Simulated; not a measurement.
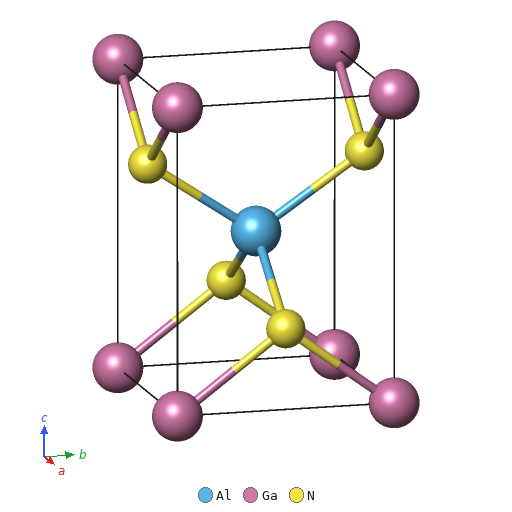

System: AlGaN₂, space group P-4m2 (No. 115). The picture shows the cell.

Starting cell:
```yaml
crystal:
  lattice:
    - [3.14088, 0.00000, 0.00000]
    - [0.00000, 3.14088, 0.00000]
    - [0.00000, 0.00000, 4.42384]
  atoms:
    - { symbol: Al, position: [0.50000, 0.50000, 0.50000] }
    - { symbol: Ga, position: [0.00000, 0.00000, 0.00000] }
    - { symbol: N, position: [0.50000, 0.00000, 0.73826] }
    - { symbol: N, position: [0.00000, 0.50000, 0.26174] }
```

How it was computed, with an electronic-structure code: biaxial strain in the xy plane and strain along z of a crystal, fractional coordinates fixed, by plane-wave density functional theory with PAW datasets, free energies less that of the undisturbed cell, pressure positive in compression. Level: LDA, no spin polarisation.

| setting | value |
| --- | --- |
| wave cutoff | 420 eV |
| k mesh | 8×8×6 |
| occupations | Gaussian |
| smearing width | 0.05 eV |
| k shift | (0, 0, 0) (mesh steps) |
| start | as given |

Describe the result: the map of the energy change and pressure over strain zz and strain xx = yy. The grid: strain zz −0.03, −0.015, 0, 0.015, 0.03 ; strain xx = yy −0.03, −0.015, 0, 0.015, 0.03.

At the origin a neighbouring grid point lies 3.32 meV/atom lower, so the given structure isn't at the minimum of this landscape. The energy change is least, −3.32 meV/atom, at strain zz of 0 and strain xx = yy of −0.015, and largest, 77.82 meV/atom, at strain zz of 0.03 and strain xx = yy of 0.03. Near the origin the softest direction lies along strain zz, turned by about 23° so that strain xx = yy takes the opposite sign; the curvature across the valley is 6.5 times that along it. The pressure is least, −18.57 GPa, at strain zz of 0.03 and strain xx = yy of 0.03, and largest, 15.57 GPa, at strain zz of −0.03 and strain xx = yy of −0.03.

Energy change (meV/atom); rows strain xx = yy, columns strain zz:
|  | −0.03 | −0.015 | 0 | 0.015 | 0.03 |
| --- | --- | --- | --- | --- | --- |
| −0.03 | 26.88 | 14.76 | 7.68 | 5.55 | 8.27 |
| −0.015 | 4.77 | −1.58 | −3.32 | −0.50 | 6.73 |
| 0 | −2.01 | −3.15 | 0.00 | 7.28 | 18.65 |
| 0.015 | 5.16 | 8.79 | 16.29 | 27.63 | 42.70 |
| 0.03 | 25.02 | 32.94 | 44.41 | 59.40 | 77.82 |

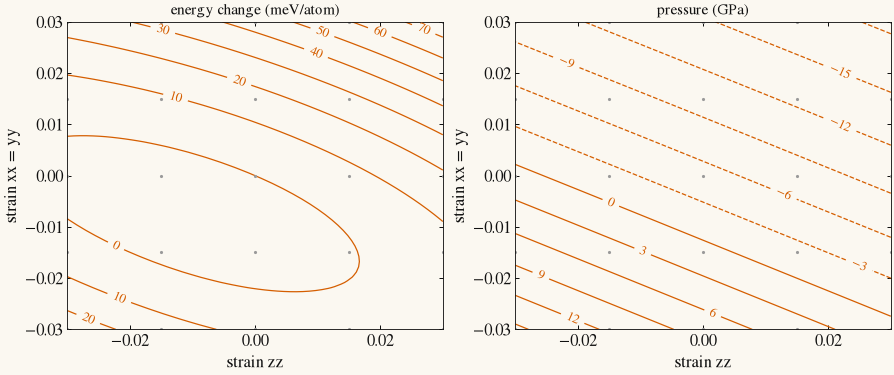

Keep in mind: reference crystal is not relaxed.

Time and hardware: 25 of the runs behind this (LDA single point; inputs of 4 atoms) took 4.7 to 15 s of wall time each (median 6.6 s), on one thread of AMD EPYC (Zen 3) or Intel Xeon at 2.5 GHz (Skylake/Cascade Lake). Launch command: `dft run input.yaml --threads 1 --pin off --max-ram 2560MiB --backend cpu --events-out ev --progress --plain --runs-dir out`. The hosts were shared, so the times are rough. The program was a development build.
